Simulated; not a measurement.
System: NaYSe2, space group R-3m, 4 atoms in the primitive cell, relaxed with r2SCAN; a = 4.133 Å, c = 20.775 Å (hexagonal axes). Starting point: PBE, built-in PAW set, no spin polarisation, no spin-orbit coupling, 4×4×4 k mesh, 420 eV cutoff, fixed occupations. Many-body step: G0W0 with empty bands 305, screening cutoff 120 eV and frequency treatment contour deformation.

In PBE the smallest gap over these k points is 1.85 eV, with direct gaps of 2.78 eV at F, 2.95 eV at Γ and 3.06 eV at L.

Question: What does G0W0 give?

Answer: Over the k points that were corrected, the smallest gap goes from 1.85 eV in PBE (Γ to F) to 3.09 eV in G0W0 (Γ to F), a change of +1.24 eV (+67 %). Counted from the valence top, the lowest empty level moves by +1.24 eV at F, +1.47 eV at Γ and +1.32 eV at L; over the 10 points that were corrected the shifts run from +1.24 to +1.48 eV: a spread of 0.24 eV on a mean of 1.36 eV, so one scissor shift describes this level only roughly. The top filled level also moves against the valence top, by −0.08 eV at F. The quasiparticle weight (renormalisation factor) lies between 0.76 and 0.78 for the top filled and first empty levels.

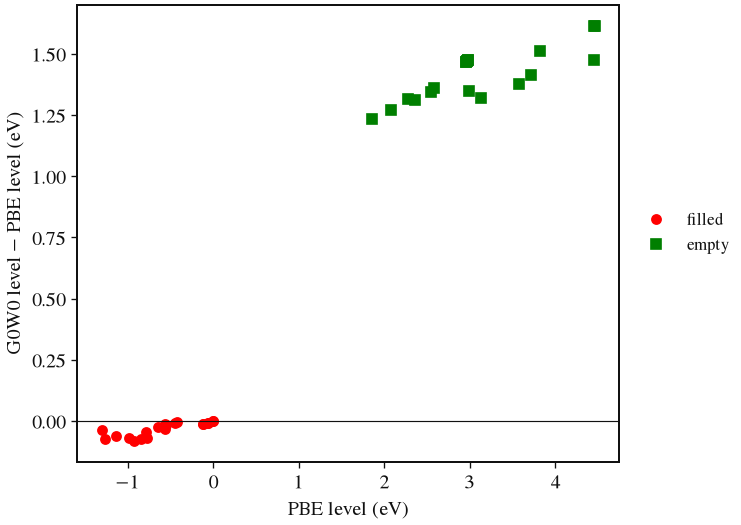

Change of each level from PBE to G0W0 against its PBE energy, both sets counted from their own valence top.

| k point | PBE direct gap (eV) | G0W0 direct gap (eV) |
| --- | --- | --- |
| F | 2.78 | 4.09 |
| Γ | 2.95 | 4.42 |
| L | 3.06 | 4.44 |

The k mesh is coarse (spacing up to 0.45 Å⁻¹), so the values aren't converged. Spin-orbit coupling is left out, which matters for Se. The cell comes from a database of computed structures, and whether it is the stable form of this composition wasn't checked. Bands, cutoffs and mesh are finite, so these values aren't at the basis limit.

Run time: the run behind this (4 atoms in its input) took 2.3 min of wall time on 2 threads of Intel Xeon 6975P-C (Granite Rapids), with a peak memory of 0.85 GiB. The command was `dft run input.yaml --threads 2 --pin off --max-ram 2211MiB --backend cpu --events-out ev --progress --plain --runs-dir out`. The host was shared, and the program was a development build.
